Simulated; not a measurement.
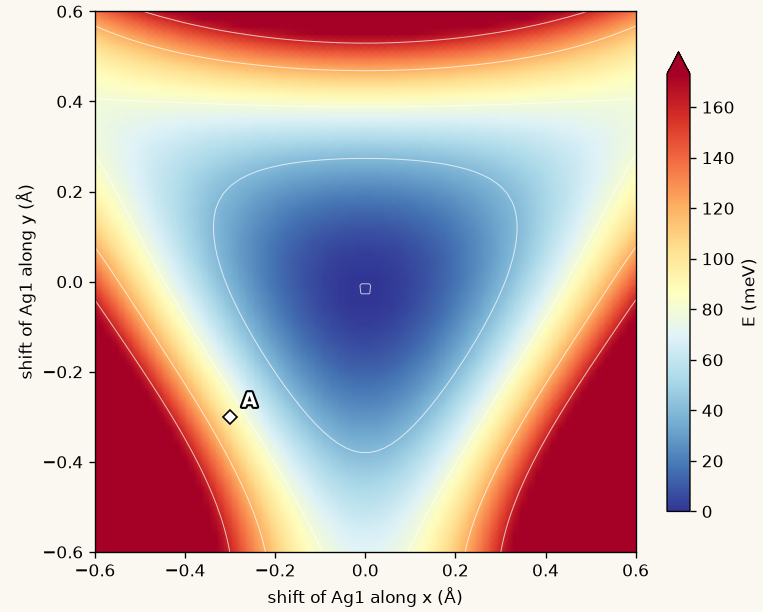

Ag (P6_3/mmc, No. 194; 2 atoms in the cell). Atom Ag1 is moved over a plane while all other atoms and the cell stay fixed (its periodic images move with it) (x along [1 0 0], y along [1 2 0], z along [0 0 1] of the conventional cell). The first coordinate is: shift of Ag1 along x; the second: shift of Ag1 along y. Grid: 5 × 5 points; 15 points were computed and 10 follow by symmetry. Points are written as (first, second). Energies: meV per cell, counted from the lowest grid point. The reference cell is the one listed in the database, not relaxed at this level. The calculation used DFT PBE, scalar-relativistic, plane waves, PAW. Settings: cutoff 420 eV, k-mesh 18×18×10 in the order of the run's cell vectors, gaussian smearing 0.15 eV, no spin polarisation.

The picture shows a smooth colour map with a few white contour lines, one colour for all values above the top of the scale, the point A. Between grid points the surface is interpolated.

> Which way does the force act at A, and how strong is it?

A, at (−0.3 Å, −0.3 Å), is not a stationary point. The computed force is 0.5 eV/Å in the plane, pointing up and right in the picture (components 0.44 and 0.24 eV/Å).
